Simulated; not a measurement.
# Two runs on Ir

System: Ir (2 atoms in the cell).
Method of run A: DFT PBE, scalar-relativistic, plane waves, PAW, PAW set soft_1, no spin polarisation.

The structure derives from a Materials Project entry. Text and figures count atoms from 1; the logs count them from 0 in places.

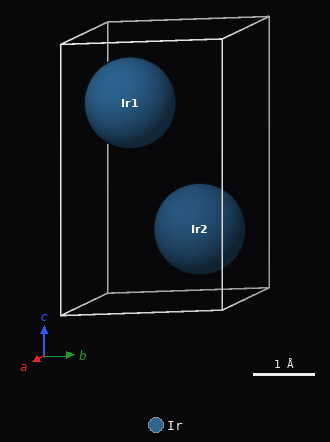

Figure 1. The structure as given in the input (spheres-only view of the cell of the calculation, seen slightly off an axis; atoms are numbered from 1 in the order of the input).

**Input, run A**
```yaml
crystal:
  lattice:
    - [2.7478111495, 0.0, 0.0]
    - [-1.3739055747, 2.3796742603, 0.0]
    - [0.0, 0.0, 4.5272]
  atoms:
    - { symbol: Ir, position: [0.6666666667, 0.3333333333, 0.75] }
    - { symbol: Ir, position: [0.3333333333, 0.6666666667, 0.25] }
basis:
  ecutwfc: 420
kpoints:
  mp_grid: { grid: [18, 18, 10] }
hamiltonian:
  xc: pbe
  pseudopotentials: { kind: paw, paw: { folder: soft_1 } }
scf:
  occupations: { method: gaussian, width: 0.15 }
output:
  forces: true
  stress: true
  eigenvalues: true
```

Launched with:
```bash
dft run input.yaml --threads 1 --pin off --max-ram 2048MiB --backend cpu --events-out ev --progress --plain --runs-dir out
```

Hardware: 1 thread of Arm Neoverse N1, 98 GiB of memory available, shared host.

**Output, shortened to warnings, some set-up lines, iterations and results (run A)**
```
Basis set: ecut = 420 eV, 573 PW (Γ), exchange–correlation on 40×40×64 points (8 copies of the dense FFT grid, shifted against one another)
Symmetry: 24 space group operations
k-points: 222 of 3240
Initial density: superposition of atomic densities (chi_scale 0.1, normalization cell)
[...]
SCF iter   1: F=—  HF=-23873.660720 eV  |F-HF|=—  |Δ(HF+E_count)|=         —  Δρ=4.14e-2  dr2=4.67e-1  ethr=3.10e-3  ⟨swp⟩=4.4  Hψ=17817  notcnv=0
SCF iter   2: F=—  HF=-23873.554489 eV  |F-HF|=—  |Δ(HF+E_count)|=   1.06e-1  Δρ=2.30e-2  dr2=1.37e-1  ethr=1.37e-3  ⟨swp⟩=2.0  Hψ=7146  notcnv=0  defer=15
SCF iter   3: F=—  HF=-23873.516496 eV  |F-HF|=—  |Δ(HF+E_count)|=   3.80e-2  Δρ=3.19e-3  dr2=1.11e-3  ethr=4.04e-4  ⟨swp⟩=2.0  Hψ=7399  notcnv=0  defer=15
SCF iter   4: F=—  HF=-23873.516942 eV  |F-HF|=—  |Δ(HF+E_count)|=   4.46e-4  Δρ=5.14e-4  dr2=7.41e-5  ethr=3.26e-6  ⟨swp⟩=2.6  Hψ=8787  notcnv=0  defer=15
SCF iter   5: F=—  HF=-23873.516931 eV  |F-HF|=—  |Δ(HF+E_count)|=   1.18e-5  Δρ=7.89e-5  dr2=9.73e-7  ethr=2.18e-7  ⟨swp⟩=2.1  Hψ=6677  notcnv=0  defer=15
SCF iter   6: F=-23873.516931 eV  HF=-23873.516931 eV  |F-HF|=2.72e-9  |Δ(HF+E_count)|=   1.21e-7  Δρ=1.35e-5  dr2=3.36e-8  ethr=2.94e-10  ⟨swp⟩=5.5  Hψ=20046  notcnv=0
SCF 1 converged in 6 iterations: F = -23873.516931 eV  dr2 = 3.36e-8
SCF converged after 6 iterations
Free energy (F): -23873.516931 eV
Harris-Foulkes:  -23873.516931 eV  (|F-HF|=2.72e-9)
Internal energy: -23873.490239 eV  (E = F + TS)
E sigma→0 (E₀):  -23873.503585 eV
Entropy (-TS):   -0.026692 eV (-13.346 meV/atom)
Fermi energy:    24.471346 eV
--- Per-component energies (eV) ---
  E_band       = -207.151213
  E_kinetic    = 1077.547740
  E_local      = -2300.017308  (includes V_loc(G=0)·N_el)
  E_nonlocal   = 379.436510
  E_hartree    = 854.444130
  E_xc         = -459.657367
  E_vxc        = -512.274261  (∫ρ·V_xc dr)
  E_paw        = -18530.076850  (= ΣΔE_a)
  E_vpaw       = -560.727917  (= ΣTr[D̂ρ^β])
  E_aug_tail   = 0.000725  (compensation charges beyond the density's cutoff)
  E_ewald      = -4895.167819
  E_smearing   = -0.026692  (= −TS)
  E_closure    = 0.000000  (closes the sum)
  Σ components = -23873.516931   (vs F -23873.516931, Δ=0.00e0)
--- Forces (eV/Å), atoms counted from 1 ---
  atom   1  Ir    -0.00000000     0.00000000     0.00000000
  atom   2  Ir     0.00000000    -0.00000000    -0.00000000
  max |Σ_I F_I| component: 9.25e-18 eV/Å
--- Stress (GPa, compression-positive) ---
       -3.520922       0.000000      -0.000000
        0.000000      -3.520922      -0.000000
       -0.000000      -0.000000      -9.038558
  P = ⅓ Tr σ = -5.3601 GPa (-53.601 kbar)
```

Run B used a changed input.

**The two runs side by side**

| quantity | run A | run B |
| --- | --- | --- |
| outcome | converged | converged |
| free energy per atom (eV) | −11936.7585 | −11936.7573 |
| energy per atom, smearing taken to zero (eV) | −11936.7518 | −11936.7510 |
| gap on the mesh (eV) | 0.00 | 0.00 |
| pressure (GPa) | −5.36 | 6.37 |
| volume per atom (Å³) | 14.80 | 14.32 |
| largest force (eV/Å) | 0.000 | 0.000 |
| SCF iterations | 6 | 6 |
| irreducible k-points | 222 | 222 |
| plane waves at Γ | 573 | 573 |
| wall time (shared host) | 9.9 s | 9.5 s |

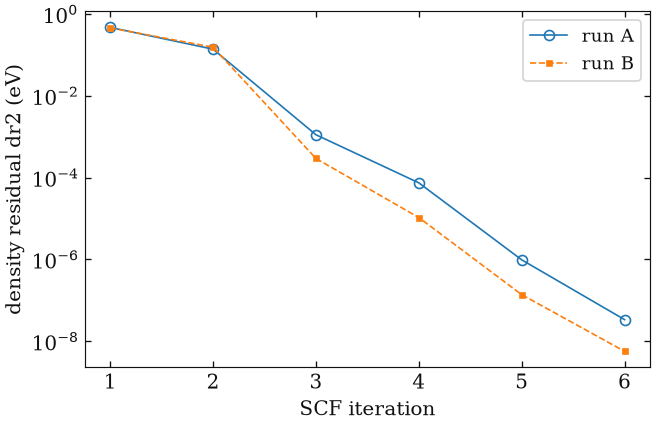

Figure 2. Convergence of the two runs: density residual dr2 against the SCF iteration. Run A takes 6 iterations in all, and run B takes 6.

What was changed in the input?

The change (lines with − go, lines with + come):
```diff
-    - [0.0, 0.0, 4.5272]
+    - [0.0, 0.0, 4.3787]
```

With the same functional and potentials, run B lies 1.2 meV per atom higher. The pressure goes from −5.36 to 6.37 GPa. The volume per atom goes from 14.80 to 14.32 Å³. The number of SCF iterations is the same.

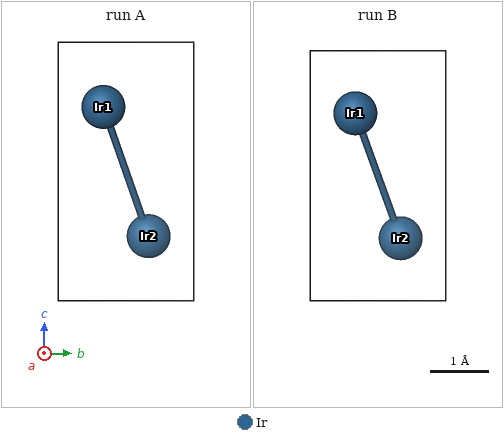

Figure 3. The two input geometries at one scale (ball-and-stick view of the cell of the calculation, along the a axis). No atom moves by more than 0.005 Å relative to the cell. Cell: a = b stay at 2.748 Å, c 4.527 → 4.379 Å (−3.3 %). Volume −3.3 %. Among the contacts that change: Ir1–Ir2 2.764 → 2.704 Å.

**Output, shortened to warnings, some set-up lines, iterations and results (run B)**
```
Basis set: ecut = 420 eV, 573 PW (Γ), exchange–correlation on 40×40×60 points (8 copies of the dense FFT grid, shifted against one another)
Symmetry: 24 space group operations
k-points: 222 of 3240
Initial density: superposition of atomic densities (chi_scale 0.1, normalization cell)
[...]
SCF iter   1: F=—  HF=-23873.658417 eV  |F-HF|=—  |Δ(HF+E_count)|=         —  Δρ=4.20e-2  dr2=4.54e-1  ethr=3.10e-3  ⟨swp⟩=4.5  Hψ=18096  notcnv=0
SCF iter   2: F=—  HF=-23873.558998 eV  |F-HF|=—  |Δ(HF+E_count)|=   9.94e-2  Δρ=2.48e-2  dr2=1.53e-1  ethr=1.34e-3  ⟨swp⟩=1.9  Hψ=7116  notcnv=0  defer=10
SCF iter   3: F=—  HF=-23873.514322 eV  |F-HF|=—  |Δ(HF+E_count)|=   4.47e-2  Δρ=1.72e-3  dr2=2.92e-4  ethr=4.49e-4  ⟨swp⟩=2.0  Hψ=7410  notcnv=0  defer=10
SCF iter   4: F=—  HF=-23873.514556 eV  |F-HF|=—  |Δ(HF+E_count)|=   2.34e-4  Δρ=2.08e-4  dr2=1.05e-5  ethr=8.59e-7  ⟨swp⟩=2.4  Hψ=8285  notcnv=0  defer=10
SCF iter   5: F=—  HF=-23873.514565 eV  |F-HF|=—  |Δ(HF+E_count)|=   8.99e-6  Δρ=3.19e-5  dr2=1.37e-7  ethr=3.08e-8  ⟨swp⟩=2.0  Hψ=6735  notcnv=0  defer=10
SCF iter   6: F=-23873.514565 eV  HF=-23873.514565 eV  |F-HF|=8.88e-10  |Δ(HF+E_count)|=   3.41e-8  Δρ=6.91e-6  dr2=5.65e-9  ethr=2.94e-10  ⟨swp⟩=4.9  Hψ=17472  notcnv=0
SCF 1 converged in 6 iterations: F = -23873.514565 eV  dr2 = 5.65e-9
SCF converged after 6 iterations
Free energy (F): -23873.514565 eV
Harris-Foulkes:  -23873.514565 eV  (|F-HF|=8.88e-10)
Internal energy: -23873.489492 eV  (E = F + TS)
E sigma→0 (E₀):  -23873.502029 eV
Entropy (-TS):   -0.025074 eV (-12.537 meV/atom)
Fermi energy:    25.570868 eV
--- Per-component energies (eV) ---
  E_band       = -176.359349
  E_kinetic    = 1080.333050
  E_local      = -2224.364213  (includes V_loc(G=0)·N_el)
  E_nonlocal   = 379.768223
  E_hartree    = 831.335610
  E_xc         = -460.770710
  E_vxc        = -513.785092  (∫ρ·V_xc dr)
  E_paw        = -18530.323351  (= ΣΔE_a)
  E_vpaw       = -560.980712  (= ΣTr[D̂ρ^β])
  E_aug_tail   = 0.000720  (compensation charges beyond the density's cutoff)
  E_ewald      = -4949.468822
  E_smearing   = -0.025074  (= −TS)
  E_closure    = 0.000000  (closes the sum)
  Σ components = -23873.514565   (vs F -23873.514565, Δ=0.00e0)
--- Forces (eV/Å), atoms counted from 1 ---
  atom   1  Ir    -0.00000000    -0.00000000     0.00000000
  atom   2  Ir     0.00000000     0.00000000    -0.00000000
  max |Σ_I F_I| component: 1.85e-17 eV/Å
--- Stress (GPa, compression-positive) ---
        4.063487       0.000000      -0.000000
        0.000000       4.063487      -0.000000
       -0.000000      -0.000000      10.969916
  P = ⅓ Tr σ = 6.3656 GPa (63.656 kbar)
```

For both runs: Spin–orbit coupling is left out, which matters for Ir.
